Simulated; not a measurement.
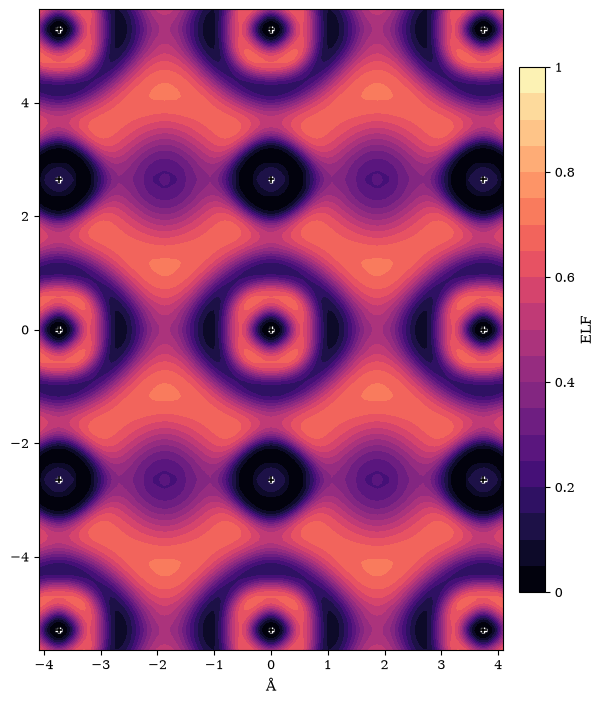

The electron localisation function on a plane through atoms (crosses mark nuclei in the plane).

Method: DFT PBEsol, scalar-relativistic, plane waves, PAW.

Candidates:
A. NiTe₂, a = 3.83 Å, b = 3.83 Å, c = 5.16 Å, α = 90.00°, β = 90.00°, γ = 120.00°. Space group P-3m1; computed without spin polarisation.
B. Al₂Ru, a = 3.21 Å, b = 3.21 Å, c = 8.24 Å, α = 90.00°, β = 90.00°, γ = 90.00°. Space group I4/mmm; a structure from a database of computed crystals, not necessarily the ambient phase; changed on purpose from its base cell (biaxial strain in the a-b plane, c and atoms relaxed: +3.0 %); computed pressure about −6 GPa in this cell; computed without spin polarisation.
C. TiAl₃, a = 3.74 Å, b = 3.74 Å, c = 3.74 Å, α = 90.00°, β = 90.00°, γ = 90.00°. Space group Pm-3m; a cell that goes back to a database of computed crystals (as listed there, or changed since), not necessarily the ambient phase; computed pressure about 25 GPa in this cell; computed without spin polarisation.

Question: Which candidate gave the map?

Answer: Candidate C: TiAl₃ on the (110) plane of the conventional cell, which holds Ti and Al. Ti–Al (2.65 Å): the ELF is about 0.30 at the midpoint.

Timing: 3 timed runs behind this (inputs of 3 to 6 atoms) needed 19 s to 2.4 min of wall time each, on one thread of Arm Neoverse V2 or Intel Xeon at 2.5 GHz (Skylake/Cascade Lake). The hosts were shared with other jobs. The program was a development build.
